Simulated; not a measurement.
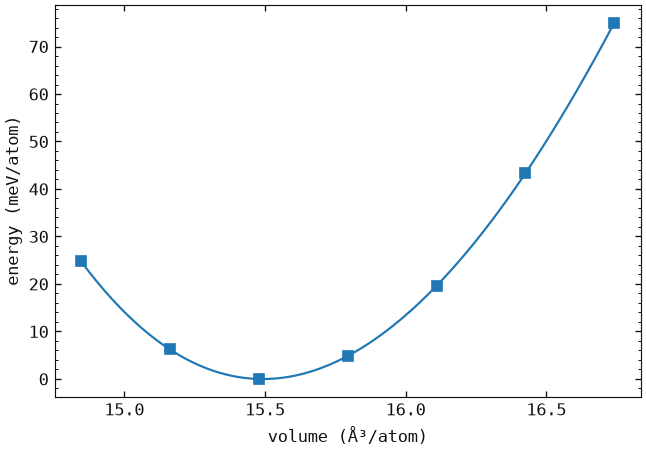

The picture above shows the energy against volume for TaRu, space group P4/mmm (No. 123).

The given structure:
```
CELL_PARAMETERS angstrom
3.05300 0.00000 0.00000
0.00000 3.05300 0.00000
0.00000 0.00000 3.38900
ATOMIC_POSITIONS crystal
Ta 0.50000 0.50000 0.50000
Ru 0.00000 0.00000 0.00000
```

Method: plane-wave DFT, no spin polarisation; energies at scaled volumes of the given cell, shape and fractions fixed, counted from the fit's minimum, third-order Birch-Murnaghan fit. Level: PBEsol.

```json
{"setting": "k mesh", "value": "9×9×8"}
{"setting": "occupations", "value": "Fermi–Dirac"}
{"setting": "smearing width", "value": "0.05 eV"}
{"setting": "potentials", "value": "built-in PAW"}
{"setting": "wave cutoff", "value": "420 eV"}
{"setting": "density cutoff", "value": "1680 eV"}
```

This calculation gives: equilibrium volume 15.49 Å³/atom and bulk modulus 274 GPa.

Now the level changes from PBEsol to LDA. How do these quantities change?

The equilibrium volume falls from 15.49 to 15.18 Å³/atom (−2.0 %) and the bulk modulus rises from 274 to 288 GPa (+5.1 %).

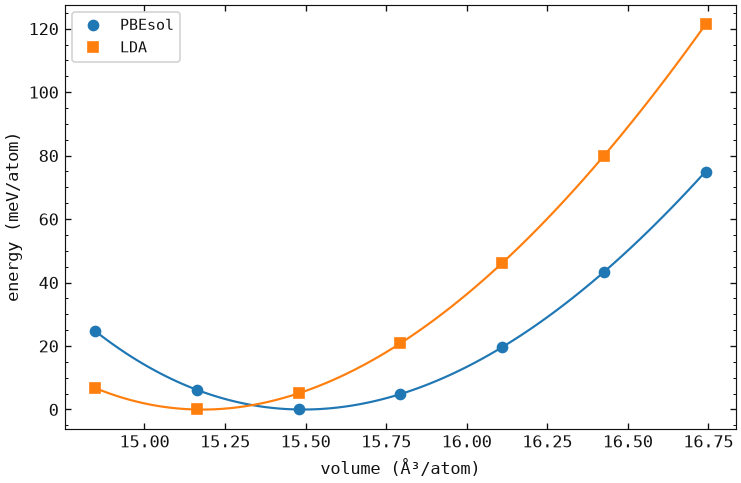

The two results together.

For both, limits of the calculation: the atomic fractions, and in a volume scan the shape, are frozen while scaling, which makes layered, chain and framework solids too stiff.

V0 and the bulk modulus come from third-order Birch–Murnaghan fits.

Wall times with 2 atoms in the input: LDA single point (7 runs), 6.8 to 8.8 s each; PBEsol single point (7 runs), 6.1 to 10 s each; LDA equation of state, 53 s; PBEsol equation of state, 56 s. They ran on 2 threads of Intel Xeon at 2.5 GHz (Skylake/Cascade Lake). The times give a sense of scale, and aren't a controlled comparison. The hosts were shared, so the times are rough. The program was a development build.
